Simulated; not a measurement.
# Ta$_{26}$SiN$_{27}$: single-point calculation (part 2 of 3)

Ta$_{26}$SiN$_{27}$ (defect cell, 54 atoms in the cell); DFT PBE, scalar-relativistic, plane waves, PAW, spin-polarised; cutoff 420 eV, 3×3×2 k-mesh, Gaussian smearing of 0.05 eV, collinear spins. The structure derives from an entry of the Crystallography Open Database.

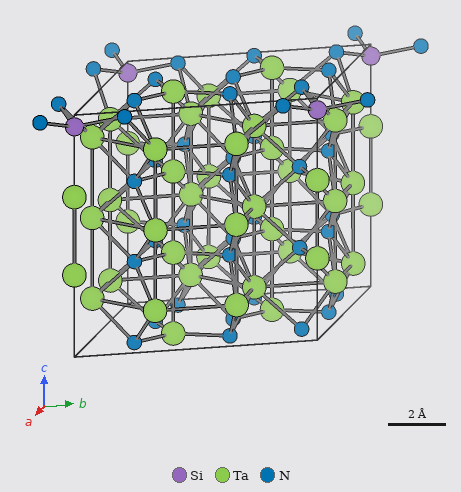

**Figure 1.** The structure (ball-and-stick view of the cell of the calculation, seen slightly off an axis; bonded neighbours outside the cell are drawn too). An atom can appear more than once, as a periodic image.

## Output, continued
```
Per-site moments (μB) at R_I (Å): [(-6.157256121252998e-8, 0.7667388948908918), (-1.589965891476094e-7, 0.8353086818904276), (-1.0505585301441455e-7, 0.8448216256925428), (-3.2471658025963914e-8, 0.8431115030393246), (1.0284827697671856e-8, 0.83959303620929), (-1.9764349829677308e-8, 0.8405259119026997), (6.525012460334807e-8, 0.8428609939689868), (-3.641479812598521e-8, 0.8393585829035688), (-9.886984397321272e-8, 0.8411303004988308), (-2.936812055919024e-8, 0.8888449310682691), (-1.1726060628787182e-8, 0.8903246153824551), (-8.171247269361823e-9, 0.8895913001688041), (-3.0076060070033356e-8, 0.8888420432894827), (-5.450586028987138e-9, 0.8903408657472125), (-1.221833686438617e-8, 0.8895974935726161), (-2.5221232308677023e-8, 0.8888369644482101), (-6.03452105909946e-9, 0.8903344685809567), (-1.4398817993342699e-8, 0.8895958080443117), (-2.936812058196778e-8, 0.8888449310682689), (-1.1726060666047056e-8, 0.8903246153824557), (-8.171247320418201e-9, 0.8895913001688038), (-3.0076060004710804e-8, 0.8888420432894825), (-5.450585939653347e-9, 0.8903408657472127), (-1.2218336865773623e-8, 0.8895974935726163), (-2.52212322979076e-8, 0.8888369644482099), (-6.034521035277163e-9, 0.8903344685809567), (-1.4398817990654029e-8, 0.8895958080443117), (1.0558595973773621e-7, 0.7667388948908918), (2.1180319767634707e-8, 0.8353086818904276), (7.595922988949177e-9, 0.8448261723869848), (1.544620724874786e-9, 0.8431116018679179), (-7.401023390193107e-9, 0.8395989074140842), (-6.872628653067712e-9, 0.840531215432596), (1.5902786769039015e-7, 0.8428609939689868), (2.228701915687079e-8, 0.8393585829035694), (2.6277462557136844e-8, 0.841130300498831), (1.52953139554777e-7, 0.8428850370815291), (1.9071607549963465e-8, 0.8393693506598523), (2.456224343306999e-8, 0.8411550349509844), (1.0959481515860679e-7, 0.7667779275079701), (2.5212572172276468e-8, 0.8353094102199531), (4.871821449373636e-9, 0.8448216256925428), (1.5873367740957851e-9, 0.8431115030393246), (-8.815192159913451e-9, 0.83959303620929), (-8.596822033797664e-9, 0.8405259119026997), (1.0558595984457674e-7, 0.7667388948908921), (2.1180319987765596e-8, 0.8353086818904278), (7.595923208394877e-9, 0.8448261723869851), (1.5446208684207366e-9, 0.8431116018679179), (-7.401023221749884e-9, 0.8395989074140838), (-6.872628442766881e-9, 0.8405312154325961), (1.5902786780718498e-7, 0.8428609939689871), (2.2287019171707335e-8, 0.8393585829035688), (2.627746263423929e-8, 0.8411303004988308)]
Free energy (F): -269302.512189 eV
Harris-Foulkes:  -269302.512189 eV  (|F-HF|=5.70e-8)
Internal energy: -269302.497776 eV  (E = F + TS)
E sigma→0 (E₀):  -269302.504982 eV
Entropy (-TS):   -0.014413 eV (-0.267 meV/atom)
Fermi energy:    19.231871 eV
--- Per-component energies (eV) ---
  E_band       = -1925.335759
  E_kinetic    = 13164.531767
  E_local      = -18451.705731  (includes V_loc(G=0)·N_el)
  E_nonlocal   = 1631.751436
  E_hartree    = 6332.139290
  E_xc         = -7390.036103
  E_vxc        = -7459.415820  (∫ρ·V_xc dr)
  E_paw        = -222273.508108  (= ΣΔE_a)
  E_vpaw       = -3474.779126  (= ΣTr[D̂ρ^β])
  E_aug_tail   = 0.007405  (compensation charges beyond the density's cutoff)
  E_ewald      = -42315.677732
  E_smearing   = -0.014413  (= −TS)
  E_closure    = 0.000000  (closes the sum)
  Σ components = -269302.512189   (vs F -269302.512189, Δ=0.00e0)
--- Forces (eV/Å), atoms counted from 1 ---
  atom   1  Si    -0.00047061    -0.00081512     0.00841660
  atom   2  Ta    -0.00004072    -0.00007052    -0.01848828
  atom   3  Ta    -0.00003737    -0.00006473    -0.00937368
  atom   4  Ta    -0.00012036    -0.00020846    -0.00041453
  atom   5  Ta     0.00014112     0.00024443     0.00171151
  atom   6  Ta     0.00013757     0.00023827     0.00220485
  atom   7  Ta    -0.00013547    -0.00023465     0.00560235
  atom   8  Ta    -0.00015433    -0.00026730    -0.00012259
  atom   9  Ta    -0.00033902    -0.00058720    -0.00112136
  atom  10  Ta    -0.00223835     0.00374020    -0.00113593
  atom  11  Ta    -0.00082339    -0.00165796    -0.00170163
  atom  12  Ta    -0.00045156    -0.00796335     0.00932518
  atom  13  Ta    -0.00264843    -0.00458116    -0.00023996
  atom  14  Ta     0.00202379     0.00005030    -0.00216720
  atom  15  Ta     0.00780060     0.00317351     0.00925281
  atom  16  Ta     0.00485686     0.00024537    -0.00000537
  atom  17  Ta    -0.00111649     0.00157942    -0.00223655
  atom  18  Ta    -0.00729305     0.00510115     0.00912885
  atom  19  Ta     0.00435828    -0.00006837    -0.00113593
  atom  20  Ta    -0.00102415    -0.00154205    -0.00170163
  atom  21  Ta    -0.00667068    -0.00437273     0.00932518
  atom  22  Ta    -0.00264319    -0.00458419    -0.00023996
  atom  23  Ta    -0.00096834     0.00177780    -0.00216720
  atom  24  Ta    -0.00115196     0.00834227     0.00925281
  atom  25  Ta    -0.00221593     0.00432885    -0.00000537
  atom  26  Ta     0.00192606    -0.00017720    -0.00223655
  atom  27  Ta     0.00806426    -0.00376539     0.00912885
  atom  28  N      0.00207741     0.00021989    -0.00652467
  atom  29  N     -0.00169219    -0.00018008     0.00062896
  atom  30  N     -0.00105645    -0.00016082    -0.00327005
  atom  31  N      0.00093978    -0.00006724    -0.00073056
  atom  32  N      0.00019143     0.00014708     0.00024614
  atom  33  N      0.00193395    -0.00009772     0.00170382
  atom  34  N      0.00310467    -0.00023036    -0.00114039
  atom  35  N      0.00000092    -0.00015377    -0.00003010
  atom  36  N     -0.00309897     0.00013728    -0.00049828
  atom  37  N     -0.00088035    -0.00152480    -0.00080220
  atom  38  N      0.00023820     0.00041258    -0.00057587
  atom  39  N      0.00203207     0.00351964    -0.00047757
  atom  40  N     -0.00052696    -0.00091272    -0.00645994
  atom  41  N      0.00093734     0.00162352     0.00094554
  atom  42  N      0.00042341     0.00073338    -0.00358197
  atom  43  N     -0.00057757    -0.00100038    -0.00093143
  atom  44  N     -0.00020312    -0.00035181     0.00017788
  atom  45  N     -0.00107524    -0.00186237     0.00207205
  atom  46  N     -0.00084828     0.00190904    -0.00652467
  atom  47  N      0.00069014    -0.00155552     0.00062896
  atom  48  N      0.00038895    -0.00099532    -0.00327005
  atom  49  N     -0.00052812     0.00078025    -0.00073056
  atom  50  N      0.00003166     0.00023933     0.00024614
  atom  51  N     -0.00105160     0.00162598     0.00170382
  atom  52  N     -0.00175183     0.00257355    -0.00114039
  atom  53  N     -0.00013363    -0.00007609    -0.00003010
  atom  54  N      0.00166837    -0.00261515    -0.00049828
  max |Σ_I F_I| component: 8.52e-6 eV/Å
--- Band table (eV; the first three rows and the last of 16) ---
  k-point 0 ↑: bands = ["-49.9478", "-49.9256", "-49.9256", "-49.9249", "-49.9249", "-49.9028", "-49.8976", "-49.8759", "-49.8758", "-49.8749", ... 84 levels left out ..., "-15.8660", "-15.8524", "-15.7737", "-15.7737", "-15.7081", "-15.7081", "-15.6622", "-15.4005", "-15.3592", "-15.2114", "1.0685", "2.4986", "2.4986", "2.5084", "2.5442", "2.5442", "2.6821", "2.8373", "2.9663", "3.0128", "3.0542", "3.2510", "3.2510", "3.2706", "3.2707", "3.2979", "3.2980", "3.2994", "3.2994",
      "3.3204", "3.3506", "3.3506", "3.3921", "3.4297", "3.4298", "3.7666", "3.7667", "10.0713", "10.1559", "10.9587", "10.9587", "11.1969", "11.1969", "11.2327", "11.2727", "11.2727", "11.3106", "11.3106", "11.3262", "11.4111", "11.4111", "11.4312", "11.4787", "11.5418", "11.5418", "11.5561", "11.6224", "11.6308", "11.6384", "11.6385", "11.7656", "11.7657", "12.5310", "12.5388", "12.5388", "12.6081", "12.6081", "12.6514", "12.6514",
      "12.6974", "12.6974", "12.7281", "12.7281", "12.8504", "12.8504", "12.9124", "12.9777", "12.9777", "13.0100", "13.2656", "13.3371", "13.3569", "13.3703", "13.3790", "13.5214", "13.5233", "13.6867", "13.7466", "13.7466", "13.7902", "13.7920", "14.1014", "14.1014", "14.2813", "14.3777", "14.3778", "14.4011", "14.4012", "14.4560", "14.4561", "14.4723", "14.4723", "14.4945", "14.4945", "14.6777", "14.7179", "14.7179", "14.7821", "14.7821",
      "14.8189", "14.8189", "14.8983", "14.8983", "15.0348", "15.0351", "15.1921", "15.3573", "15.4947", "15.6535", "15.8113", "16.2040", "16.6436", "16.6437", "16.8663", "16.8664", "17.0184", "17.1046", "17.1047", "17.2001", "17.2002", "17.3897", "17.3897", "17.4168", "17.4642", "17.4642", "17.5465", "17.5465", "17.5579", "17.6225", "18.0823", "18.1757", "18.1757", "18.6412", "18.6413", "19.3643", "19.8447", "20.0123", "20.1254", "20.1254",
      "20.6756", "20.6757", "20.6992", "20.8772", "20.9698", "20.9698", "21.0034", "21.0035", "21.0489", "21.0490", "21.1067", "21.1067", "21.1758", "21.1759", "21.1881", "21.3270", "21.4012", "21.4012", "21.4603", "21.4604", "21.5276", "21.5343", "21.5488", "21.5489", "21.5540", "21.6196", "21.6807", "21.6846", "21.6846", "21.6977", "21.7032", "21.7236", "21.7666", "21.8052", "21.8053", "21.8668", "22.1273", "22.1274", "22.3751", "22.3752",
      "22.3865", "22.3865", "22.4011", "22.4869", "22.4870", "22.5279", "22.5680", "22.5765", "22.5766", "22.7830", "22.7831"]
  k-point 1 ↑: bands = ["-49.9468", "-49.9247", "-49.9247", "-49.9239", "-49.9239", "-49.9019", "-49.8994", "-49.8776", "-49.8776", "-49.8766", ... 84 levels left out ..., "-15.7721", "-15.7720", "-15.7087", "-15.7087", "-15.6617", "-15.6162", "-15.5527", "-15.5350", "-15.5110", "-15.2118", "1.5421", "1.5680", "2.6870", "2.7611", "2.7611", "2.7756", "2.7756", "2.8042", "2.8042", "2.8403", "2.8403", "2.8720", "3.0308", "3.2003", "3.2003", "3.2459", "3.2907", "3.3012", "3.3615",
      "3.4892", "3.4893", "3.5528", "3.5528", "3.6280", "3.6280", "3.6563", "3.6564", "10.0088", "10.5188", "10.9360", "11.0757", "11.0757", "11.1407", "11.2108", "11.2507", "11.2657", "11.2688", "11.2688", "11.3022", "11.3022", "11.3317", "11.3317", "11.4423", "11.4424", "11.5390", "11.5391", "11.5875", "11.5876", "12.0592", "12.1024", "12.1025", "12.1646", "12.1646", "12.2623", "12.2624", "12.3347", "12.4226", "12.4226", "12.4649",
      "12.4649", "12.4810", "12.6176", "12.8362", "12.9696", "13.0100", "13.1211", "13.3168", "13.3169", "13.3918", "13.3918", "13.4030", "13.4030", "13.5039", "13.5039", "13.5108", "13.5210", "13.5210", "13.6520", "13.7390", "13.8208", "13.8435", "13.8436", "13.9706", "14.1150", "14.1263", "14.1883", "14.1883", "14.2911", "14.2911", "14.4440", "14.4440", "14.5430", "14.5430", "14.5559", "14.5885", "14.6071", "14.6751", "14.6751", "14.7147",
      "14.7148", "14.8818", "14.9198", "14.9954", "14.9955", "15.2847", "15.2847", "15.4214", "15.4216", "16.1219", "16.5564", "16.5605", "16.6297", "16.6297", "16.8552", "16.8552", "16.8779", "17.0269", "17.0663", "17.0663", "17.2001", "17.2002", "17.3373", "17.4094", "17.4094", "17.4932", "17.4932", "17.5375", "17.5377", "17.7722", "17.9567", "17.9568", "18.1505", "18.1506", "18.2482", "18.6139", "19.0561", "19.7632", "20.3647", "20.4570",
      "20.5310", "20.7290", "20.7291", "20.8445", "20.8445", "20.8835", "20.8835", "20.9139", "20.9139", "21.0315", "21.0315", "21.1553", "21.1554", "21.2143", "21.2540", "21.2822", "21.3407", "21.3683", "21.3684", "21.3908", "21.4125", "21.4126", "21.5989", "21.5989", "21.6617", "21.7010", "21.7466", "21.7466", "21.9123", "21.9123", "21.9521", "21.9522", "22.0379", "22.0449", "22.1888", "22.1888", "22.2707", "22.2708", "22.4409", "22.4883",
      "22.4883", "22.5086", "22.5158", "22.5159", "22.5448", "22.5448", "22.6503", "22.6504", "22.6699", "22.6699", "22.7345"]
  k-point 2 ↑: bands = ["-49.9443", "-49.9353", "-49.9318", "-49.9187", "-49.9152", "-49.9063", "-49.8941", "-49.8853", "-49.8819", "-49.8689", ... 84 levels left out ..., "-15.8633", "-15.8494", "-15.7817", "-15.7758", "-15.7118", "-15.7092", "-15.6603", "-15.4004", "-15.3592", "-15.2110", "1.3021", "1.9001", "2.2405", "2.5190", "2.7021", "2.7567", "2.8449", "2.9063", "2.9629", "2.9755", "3.0082", "3.2468", "3.2652", "3.2818", "3.2906", "3.2953", "3.3031", "3.3134", "3.3318",
      "3.3530", "3.3593", "3.4099", "3.4291", "3.4942", "3.5386", "3.5445", "3.7005", "9.9947", "10.3149", "10.7050", "10.7297", "10.9816", "11.0095", "11.0373", "11.0806", "11.1322", "11.2071", "11.3143", "11.3715", "11.4271", "11.4373", "11.5896", "11.6244", "11.6347", "11.7606", "11.7732", "11.8104", "11.8292", "11.9022", "11.9384", "12.0351", "12.1646", "12.1883", "12.2040", "12.3309", "12.4344", "12.4689", "12.5466", "12.5765",
      "12.6296", "12.6428", "12.7021", "12.7403", "12.8492", "12.9355", "12.9959", "13.0340", "13.1673", "13.1743", "13.2315", "13.3702", "13.4029", "13.4255", "13.4955", "13.5152", "13.6082", "13.6234", "13.6460", "13.7353", "13.7676", "13.7816", "13.8321", "13.8866", "14.0142", "14.1005", "14.1719", "14.2262", "14.2745", "14.3473", "14.4043", "14.5513", "14.6151", "14.6395", "14.6966", "14.6982", "14.7782", "14.8157", "14.8990", "14.9192",
      "14.9816", "14.9836", "15.0963", "15.1439", "15.1626", "15.2160", "15.2769", "15.4214", "15.4977", "15.5366", "15.6605", "15.8841", "16.4484", "16.5159", "16.6310", "16.8315", "16.9810", "17.0050", "17.0359", "17.0566", "17.0983", "17.1670", "17.3179", "17.4267", "17.4659", "17.5126", "17.5132", "17.7086", "17.9264", "18.2191", "18.3933", "18.4204", "18.6823", "18.7186", "19.1641", "19.4403", "19.5959", "20.1633", "20.1737", "20.2936",
      "20.3302", "20.4447", "20.4490", "20.4697", "20.5103", "20.6131", "20.6199", "20.6448", "20.6855", "20.7875", "20.8360", "20.8503", "21.0435", "21.0588", "21.0815", "21.1736", "21.2309", "21.3648", "21.3915", "21.4070", "21.4527", "21.4684", "21.5182", "21.5547", "21.6180", "21.6282", "21.6802", "21.7089", "21.7940", "21.8325", "21.8349", "21.8611", "21.9497", "21.9993", "22.0183", "22.0803", "22.1512", "22.2699", "22.3464", "22.3658",
      "22.3888", "22.4188", "22.4696", "22.5495", "22.5819", "22.6169", "22.6712", "22.7128", "22.7312", "22.7696", "22.7771"]
```

Run time: the run behind this (54 atoms in its input) took 1.7 min (wall time) on 8 threads of AMD EPYC 9R45 (Zen 5), with a peak memory of 7 GiB. Launch command: `dft run input.yaml --threads 8 --pin off --max-ram 16384MiB --backend cpu --events-out ev --progress --plain --runs-dir out`. The host was shared, so the time is rough. The program was a development build.
